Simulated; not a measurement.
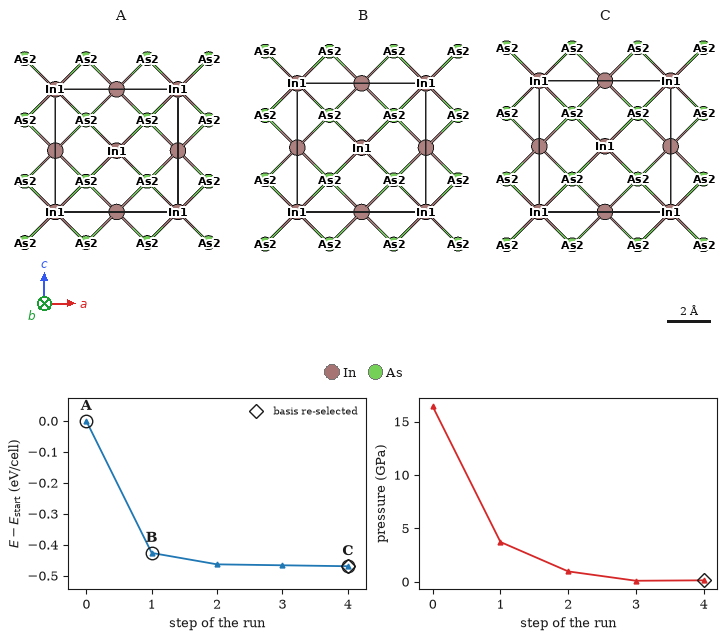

Frames of a relaxation of a crystal of InAs (a generated structure, set up in F-43m) (coarse preliminary run), marked on the history of the run. The picture is a ball-and-stick view of the conventional cell (4 times the calculation's cell), seen along the b axis. Lengths and directions refer to the drawn axes.

Case: N → As on all its sites, cell and atoms relaxed.

Method: DFT PBE, scalar-relativistic, plane waves, PAW.

Input file:
```yaml
crystal:
  lattice:
    - [0.0, 2.8867486465, 2.8867486465]
    - [2.8867486465, 0.0, 2.8867486465]
    - [2.8867486465, 2.8867486465, 0.0]
  atoms:
    - { symbol: In, position: [0.0, 0.0, 0.0] }
    - { symbol: As, position: [0.25, 0.25, 0.25] }
basis:
  ecutwfc: 420
kpoints:
  mp_grid: { grid: [6, 6, 6] }
hamiltonian:
  xc: pbe
scf:
  occupations: { method: gaussian, width: 0.1 }
output:
  forces: true
  stress: true
  eigenvalues: true
relax:
  adjacent_minimum: "off"
  f_tol: 0.05
  max_steps: 60
  cell: { stress_tol: 0.5 }
```

Command:
```bash
dft run input.yaml --threads 1 --pin off --max-ram 2560MiB --backend cpu --events-out ev --progress --plain --runs-dir out
```

Question: What happens along the run?

Answer: The atoms keep their places relative to the cell (all moves are under 0.005 Å). Cell: a = b = c 5.773 → 6.183 Å (+7.1 %). Volume +22.8 %. Some distances before and after: In1–As2 2.500 → 2.677 Å. The space group stays F-43m (No. 216). After 3 accepted moves (4 points after the start) the energy has fallen by 0.469 eV per cell of the calculation. All forces vanish by symmetry, so only the cell relaxes. Pressure: 16.41 GPa at the start and 0.14 GPa at the end. At 1 point the geometry stayed and the basis and grid were re-selected for the new cell (energy shift of 3.0 meV per cell of the calculation at most each time). Cost: 7.5 s on 1 thread of Arm Neoverse V2, with other jobs on the host, peak memory 0.32 GiB. Energy changes below include the shifts from bases selected anew. From step 0 to 1: volume +15.3 %, energy −0.426 eV per cell of the calculation. From step 1 to 4: volume +6.5 %, energy −42.9 meV per cell of the calculation.

```json
{"step": "0", "E − E(0), meV/atom": "0.00", "pressure, GPa": "16.41", "volume, Å³/atom": "24.056", "note": ""}
{"step": "1", "E − E(0), meV/atom": "-213.11", "pressure, GPa": "3.73", "volume, Å³/atom": "27.749", "note": ""}
{"step": "2", "E − E(0), meV/atom": "-231.54", "pressure, GPa": "0.97", "volume, Å³/atom": "29.057", "note": ""}
{"step": "3", "E − E(0), meV/atom": "-233.06", "pressure, GPa": "0.10", "volume, Å³/atom": "29.550", "note": ""}
{"step": "4", "E − E(0), meV/atom": "-234.58", "pressure, GPa": "0.14", "volume, Å³/atom": "29.550", "note": "same geometry, new basis"}
```
